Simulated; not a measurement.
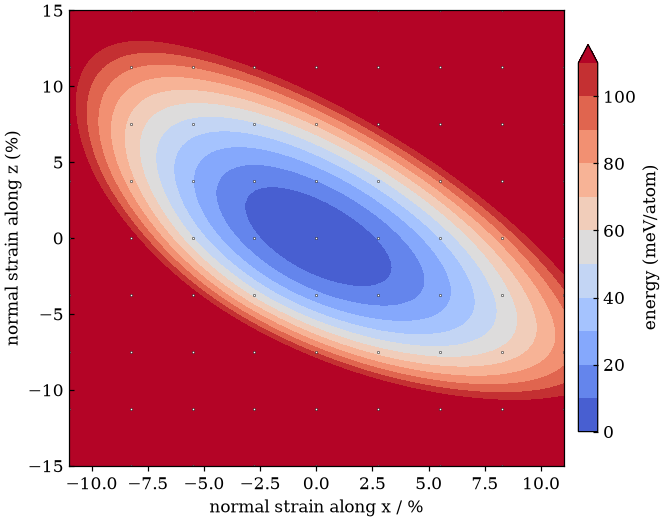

Ta (Im-3m, No. 229; 1 atom in the cell). The energy is mapped over two homogeneous strains (x, y and z along the cube axes). Coordinates scanned: (1) normal strain along x; (2) normal strain along z. Nothing is relaxed (symmetry fixes all fractional coordinates). The scan uses a 9 × 9 grid. Points are written as (first, second). Energies: meV/atom, counted from the lowest grid point. Method: DFT PBE, scalar-relativistic, plane waves, PAW. Settings: cutoff 420 eV, k-mesh 18×18×18, gaussian smearing 0.15 eV, no spin polarisation.

Drawn: filled contours, dots at the grid points, one colour for all values above the top of the scale. Between grid points the surface is interpolated.

Where is the minimum, and how stiff is the crystal against these two strains (in GPa)?

Answer. The interpolated minimum is at 0.0 % and 0.0 %. Divided by the cell volume of 18.3 Å³, the second derivatives of the energy there are about 260 GPa along the first strain and 260 GPa along the second, with a cross term of about 160 GPa (clamped ions). Round the minimum the valley is strongly tilted: raising normal strain along x shifts the best value of normal strain along z downwards (coupling k₁₂/√(k₁₁k₂₂) about 0.6).

PAW datasets: the set soft_1.

Time and hardware: the run behind this needed 5.3 min (wall time) on one thread of AMD EPYC 9R45 (Zen 5). Launch command: `dft run input.yaml --threads 1 --pin off --max-ram 2048MiB --backend cpu --events-out ev --progress --plain --runs-dir out`. The host was shared, and the program was a development build.
